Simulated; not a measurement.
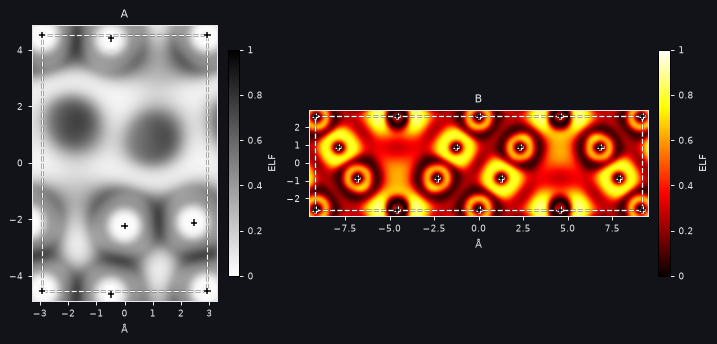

The electron localisation function of 2 systems, each on a plane through atoms (crosses mark nuclei in the plane).

All numbers below come from DFT LDA, scalar-relativistic, plane waves, PAW.

System 1: Ge, the (101) plane of the conventional cell. Space group P4₃2₁2; a generated structure, not necessarily the stable one.

```
CELL_PARAMETERS angstrom
5.87532 0.00000 0.00000
0.00000 5.87532 0.00000
0.00000 0.00000 6.90989
ATOMIC_POSITIONS crystal
Ge 0.08856 0.08856 0.00000
Ge 0.41144 0.58856 0.75000
Ge 0.91144 0.91144 0.50000
Ge 0.58856 0.41144 0.25000
Ge 0.17186 0.37016 0.25593
Ge 0.12984 0.67186 0.00593
Ge 0.82814 0.62984 0.75593
Ge 0.87016 0.32814 0.50593
Ge 0.67186 0.12984 0.99407
Ge 0.62984 0.82814 0.24407
Ge 0.32814 0.87016 0.49407
Ge 0.37016 0.17186 0.74407
```

System 2: Ti3AlC2, the (110) plane of the conventional cell. Space group P6₃/mmc; computed without spin polarisation.

Match each panel to its system.

Panel A is system 1, Ge: the plane holds Ge. Ge–Ge (2.46 Å): the ELF peaks at about 0.75 between the atoms. Panel B is system 2, Ti3AlC2: the plane holds Ti, Al and C. Ti–C (2.04 Å): the ELF peaks at about 0.75 in the valence shell of C, 0.7 Å from its nucleus, and is about 0.30 at the midpoint.

Run times: of two timed runs behind this (LDA cell relaxation; inputs of 12 atoms), the shorter took 2.9 min of wall time and the longer 5.5 min, on 4 threads of Arm Neoverse N1 or Intel Xeon Platinum 8259CL (Skylake/Cascade Lake). The hosts were shared, and the program was a development build.
